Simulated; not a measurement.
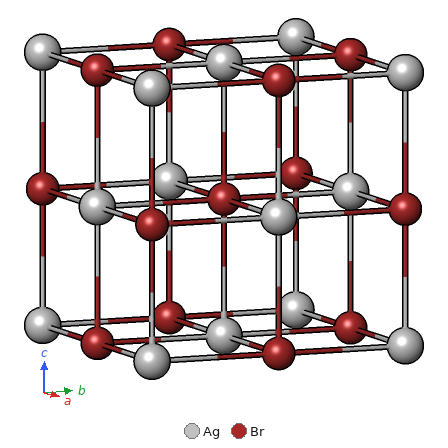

System: AgBr, space group Fm-3m (No. 225). The picture shows the conventional cell.

Starting cell:
```cif
data_structure
_symmetry_space_group_name_H-M 'P 1'
_symmetry_Int_Tables_number 1
_cell_length_a 4.0590
_cell_length_b 4.0590
_cell_length_c 4.0590
_cell_angle_alpha 60.000
_cell_angle_beta 60.000
_cell_angle_gamma 60.000
_cell_volume 47.29
loop_
_atom_site_label
_atom_site_type_symbol
_atom_site_fract_x
_atom_site_fract_y
_atom_site_fract_z
_atom_site_occupancy
Ag1 Ag 0.00000 0.00000 0.00000 1
Br1 Br 0.50000 0.50000 0.50000 1
```

Method: volume and cell lengths of one structure relaxed by several density functionals; plane waves with PAW datasets, Γ-centred k mesh. All runs: no spin polarisation.

- occupations: Gaussian
- smearing width: 0.02 eV

The space group named is that of the starting cell.

Describe the result: the volume by functional. The cases: PBE+D3(BJ); PBE; LDA.

LDA gives 21.77 Å³/atom, PBE+D3(BJ) 23.54 Å³/atom and PBE 24.94 Å³/atom.

| functional | volume (Å³/atom) | gap on the k mesh (eV) |
| --- | --- | --- |
| PBE+D3(BJ) | 23.54 | 0.672 |
| PBE | 24.94 | 0.689 |
| LDA | 21.77 | 0.382 |

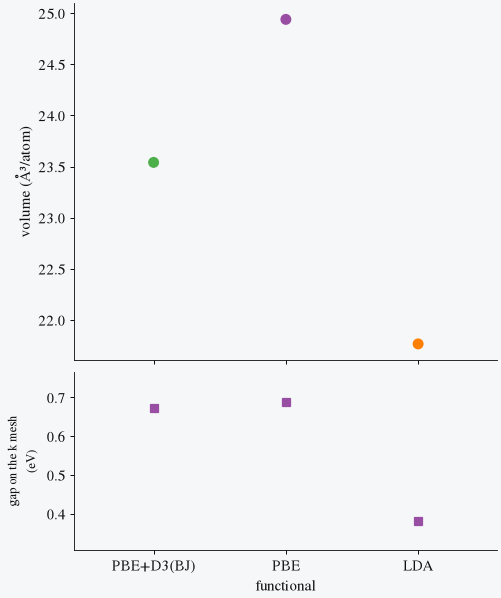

Keep in mind: a crossing between the sampled k points may be missed.

Wall times with 2 atoms in the input, where recorded: PBE cell relaxation, 6 s on one thread of Arm Neoverse V2; PBE+D3(BJ) cell relaxation, 6.3 s on one thread of Arm Neoverse V1; LDA cell relaxation, 8 s on one thread of Arm Neoverse V1. Each time covers all that its run computed. The hosts were shared with other jobs. The program was a development build.
